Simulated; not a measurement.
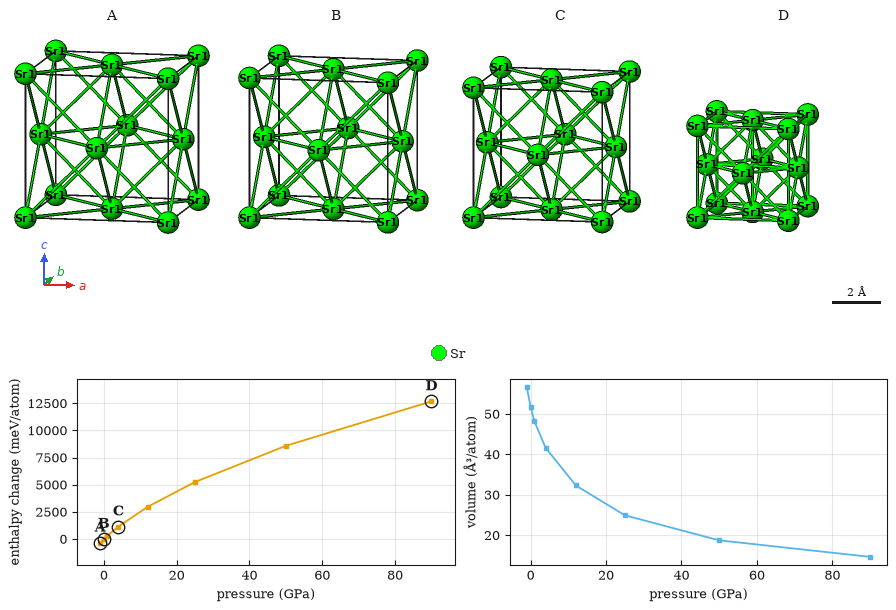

Members of a series of calculations on crystalline Sr (set up in Fm-3m), marked on the first curve. The picture is a ball-and-stick view of the conventional cell (4 times the calculation's cell), seen slightly off an axis. Lengths and directions refer to the drawn axes.

Method: DFT PBEsol, scalar-relativistic, plane waves, PAW. Settings: plane-wave cutoff 420 eV; occupations gaussian; smearing width 0.1 eV; no spin polarisation. The k-mesh is chosen for each cell (12×12×12, 14×14×14, 16×16×16, 18×18×18).

> Describe the series.

The structure is relaxed at several pressures. A (pressure −1.0 GPa): enthalpy change −337 meV/atom, volume 56.62 Å³ per atom. B (pressure 0.0 GPa): enthalpy change 0.0 meV/atom, volume 51.76 Å³ per atom. C (pressure 4.0 GPa): enthalpy change 1149 meV/atom, volume 41.62 Å³ per atom. D (pressure 90.0 GPa): enthalpy change 12680 meV/atom, volume 14.66 Å³ per atom. The rest compares A with D. The volume changes by −74.1 %, with a = b = c 6.096 → 3.885 Å (−36.3 %). Near-neighbour distances before and after: Sr–Sr 6.096 → 3.885 Å, Sr–Sr 4.310 → 2.747 Å.

Run times: 8 of the runs behind this needed 1.5 to 23 s of wall time each (median 15 s), on 1 to 4 threads of Arm Neoverse V1 (where recorded). For example: PBEsol cell relaxation, 1.5 s on 4 threads. Some hosts were shared with other jobs. The program was a development build.
